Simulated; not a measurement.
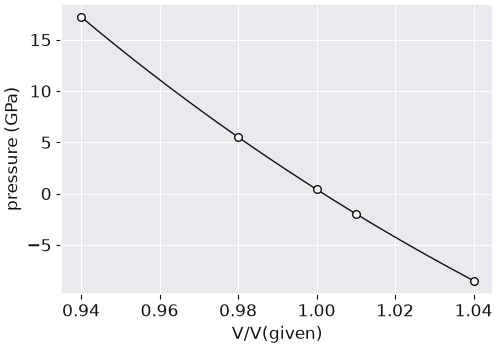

The plot gives the computed pressure against V/V(given) for BN, space group P6_3/mmc (No. 194).

Cell as given: a = 2.504 Å, b = 2.504 Å, c = 6.661 Å, α = 90.00°, β = 90.00°, γ = 120.00°; 4 atoms.

Computed with an electronic-structure code: periodic Kohn-Sham DFT of a crystal at fixed atoms, scaled to the stated factor times the given cell; pressure positive in compression. Level: PBEsol.

method all-electron PAW; relativity scalar; k mesh 11×11×4; occupations Fermi–Dirac; smearing width 0.02 eV; nucleus Gaussian.

V(given) is 9.04 Å³/atom.

Tabulate the plotted points.

```json
{"V/V(given)": "0.94", "pressure (GPa)": "17.2"}
{"V/V(given)": "0.98", "pressure (GPa)": "5.5"}
{"V/V(given)": "1.00", "pressure (GPa)": "0.4"}
{"V/V(given)": "1.01", "pressure (GPa)": "-2.0"}
{"V/V(given)": "1.04", "pressure (GPa)": "-8.5"}
```

Note: the atomic fractions, and in a volume scan the shape, are frozen while scaling, which makes layered, chain and framework solids too stiff.

Timing: 5 timed runs behind this (inputs of 4 atoms) took 6.1 to 14 s of wall time each (median 6.2 s), on one thread of Arm Neoverse V2. The hosts were shared with other jobs. The program was a development build.
